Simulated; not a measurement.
## Electronic structure of Zn₈H₂CSe₈O (slab) in real space

```
CELL_PARAMETERS angstrom
7.99728 0.00000 0.00000
-3.99864 6.92585 0.00000
0.00000 0.00000 23.84280
ATOMIC_POSITIONS crystal
Se 0.50000 0.00000 0.33553
Se 0.50000 0.50000 0.33553
Se 0.00000 0.00000 0.33553
Se 0.00000 0.50000 0.33553
Zn 0.16667 0.83333 0.36976
Zn 0.16667 0.33333 0.36976
Zn 0.66667 0.83333 0.36976
Zn 0.66667 0.33333 0.36976
Se 0.74664 0.99298 0.47961
Se 0.74645 0.49335 0.48066
Se 0.24608 0.99279 0.48095
Se 0.24645 0.49227 0.48076
Zn 0.41385 0.82945 0.44957
Zn 0.41491 0.32936 0.44902
Zn 0.91567 0.83001 0.44870
Zn 0.91560 0.33143 0.44913
C 0.65446 0.75885 0.60363
O 0.61388 0.85428 0.63395
H 0.80364 0.78037 0.60125
H 0.54416 0.64163 0.57623
```

Relaxed with some atoms or directions held in place (force components of up to 0.3 eV/Å remain).

The calculation used an electronic-structure code, DFT PBE+D3(BJ), scalar-relativistic, plane waves, PAW.

Core electrons are frozen (PAW), and the valence fields are smoothed inside the atomic spheres.

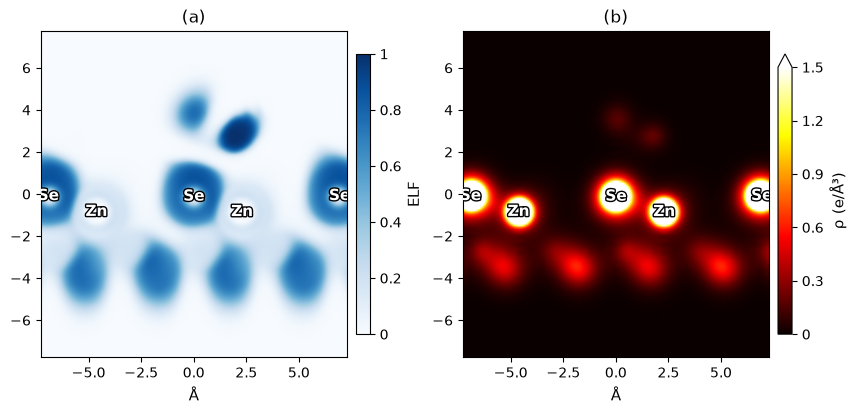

Figure 1. (a) ELF; (b) valence pseudo-density on the (110) plane of the calculation cell, a cut from vacuum to vacuum.

> What does the map show?

Atoms in the plane: Se and Zn. Zn–Se (2.42 Å): ρ at the midpoint is about 0.49 e/Å³; the ELF is about 0.60 at the midpoint. The density dies away to nearly zero in the vacuum.

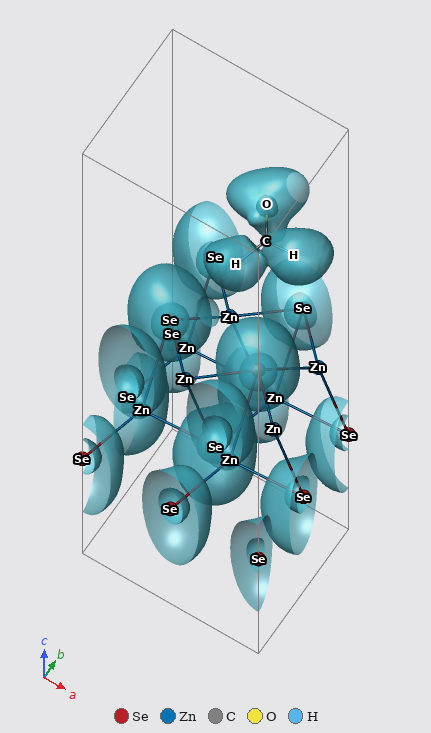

Figure 2. Isosurface of the electron localisation function at 0.65 (cyan), seen at an oblique angle. Only the valence region is drawn (cores and ρ < 0.01 e/Å³ removed). Sticks mark near contacts.

> Identify the bonds, lone pairs and shells in this picture.

The surface consists of one region on O in which the atom's valence shell and bonds are merged, eight regions wrapped around Se (the valence shell of each) and one joined region spread over several atoms (C, H), in which their bonds and any lone pairs are merged, counted in one cell of 20 atoms. Counts are for one cell; the picture repeats the cell along the surface.


C–H (1.12 Å): the ELF climbs to about 1 towards the hydrogen, as it does in any bond to H: a covalent bond by its length. C–O (1.21 Å): the ELF peaks at about 0.85 between the atoms (inside overlapping PAW spheres, so only a guide); a short, multiple covalent bond.

> Metal or insulator at this level of theory?

It is gapped, with a Kohn–Sham gap of 1.7 eV at the computed k-points, an upper bound to the gap of this method.

Cost: the PBE+D3(BJ) relaxation behind this (20 atoms in its input) needed 5.6 min on 4 threads of Intel Xeon 6975P-C (Granite Rapids), with a peak memory of 3.6 GiB. Launch command: `dft run input.yaml --threads 4 --pin off --max-ram 10240MiB --backend cpu --events-out ev --progress --plain --runs-dir out`. The host was shared, and the program was a development build.
